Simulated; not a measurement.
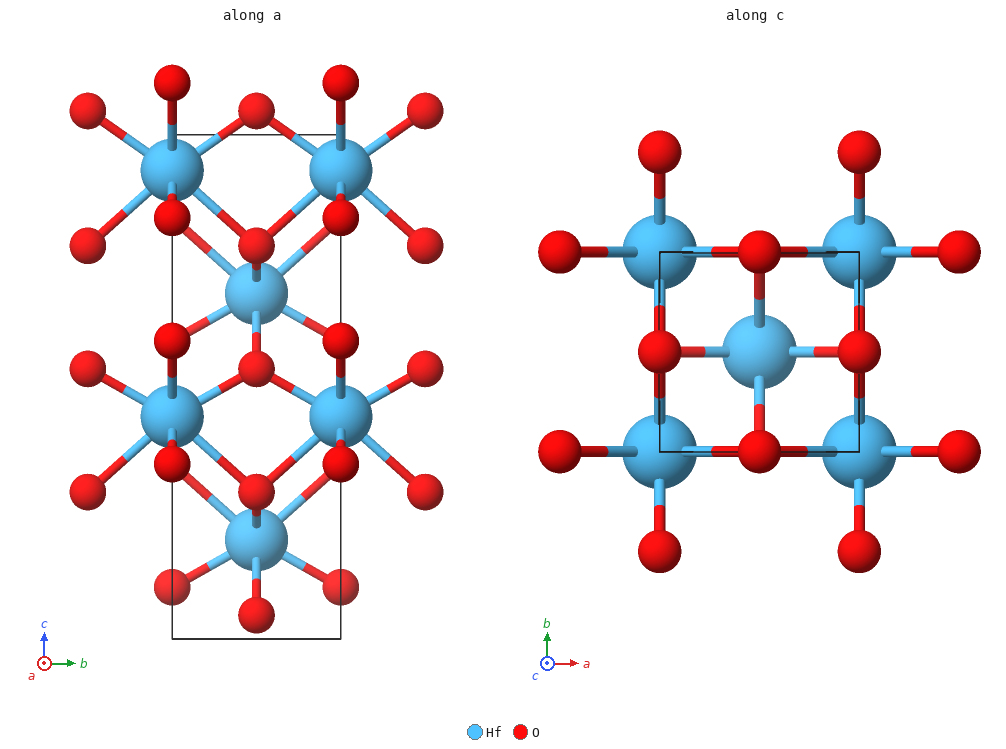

Structure drawing (ball-and-stick), viewed along the a axis and along the c axis. The edges of the conventional unit cell are marked. Some neighbours outside the box are added.

HfO$_{2}$, space group Pmm2 (No. 25), a = 3.60 Å, b = 3.60 Å, c = 10.78 Å, α = 90.00°, β = 90.00°, γ = 90.00°.

Electronic-structure method: DFT PBE, scalar-relativistic, plane waves, PAW. Parameters: a cutoff energy of 420 eV, k-points about 0.29 Å⁻¹ apart, Gaussian smearing of 0.05 eV, no spin polarisation.

**How large a gap does the method give, if there is one?**

An insulator at this level, with a gap of 3.55 eV on the k-mesh (the true edges may lie between mesh points, so the gap can be somewhat smaller).

**Give the pressure and its sign.**

The computed pressure is -4.2 GPa (stretched: it would shrink). The stress isn't hydrostatic: its largest component is 9.0 GPa in size.

It derives from a structure listed in the Materials Project. The crystal was then opened or pressed together across a cut. A calculation with the program used it as input.

At this level of theory the cell isn't at rest (stretched, at -4 GPa and forces up to 3.0 eV/Å), so its distances can differ from those at equilibrium, the more so the softer the solid.

Cost: the PBE single point behind this (12 atoms in its input) needed 20 s of wall time on 2 threads of Arm Neoverse V2, with a peak memory of 0.58 GiB. Launch command: `dft run input.yaml --threads 2 --pin off --max-ram 5120MiB --backend cpu --events-out ev --progress --plain --runs-dir out`. The host was shared, and the program was a development build.
